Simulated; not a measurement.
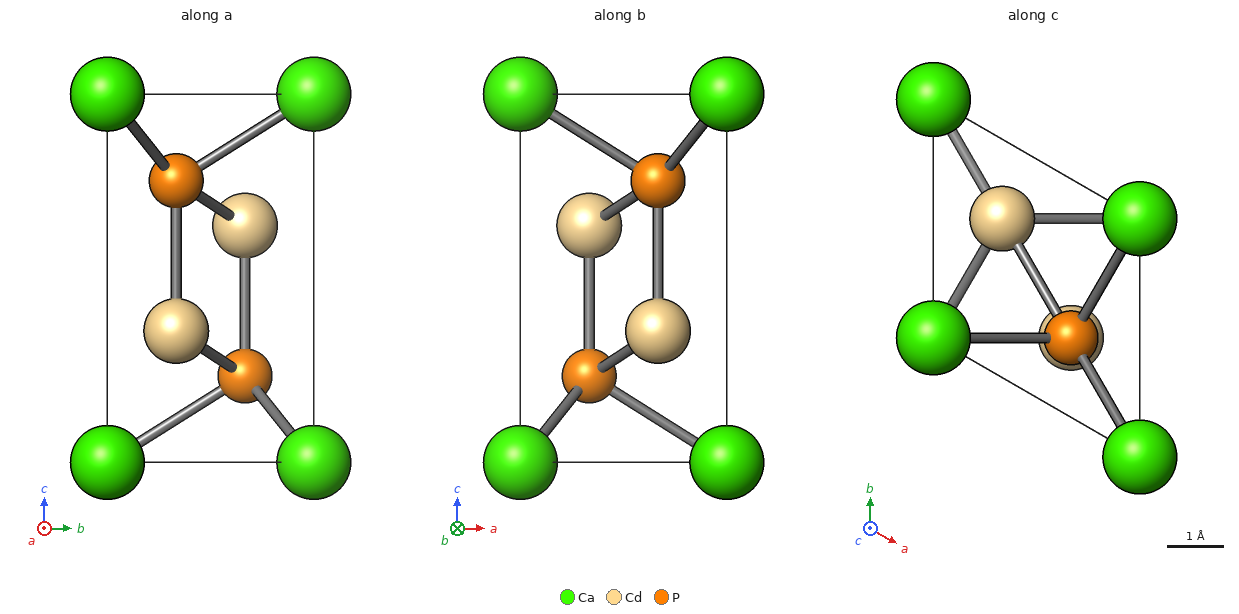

A ball-and-stick rendering, viewed along the a axis, along the b axis and along the c axis. The outline marks the conventional unit cell.

Lattice: a = 4.288 Å, b = 4.288 Å, c = 6.625 Å, α = 90.00°, β = 90.00°, γ = 120.00°.

The composition is CaCd2P2.

### Identify the space group.

P-3m1 (No. 164), with Ca on 1a, Cd on 2d and P on 2d.

### Which textbook structure type do you recognise?

CaAl₂Si₂ type.

### Is the bonded network molecular, chain-like, layered or three-dimensional?

With all bonds counted the structure is a three-dimensional framework. Leaving out the bonds to Ca, what remains is CdP layers parallel to (001).

It goes back to a structure as deposited in the Crystallography Open Database. The cell was then strained or its atoms displaced on purpose. It was run through an electronic-structure code as a DFT input.

At this level of theory the run's own cell isn't at rest (compressed, at 5 GPa), so its distances can differ from those at equilibrium, the more so the softer the solid.

Time and hardware: the PBE single point behind this (5 atoms in its input) needed 4.8 s of wall time on 4 threads of Arm Neoverse V1, with a peak memory of 0.52 GiB. The host was shared, and the program was a development build.
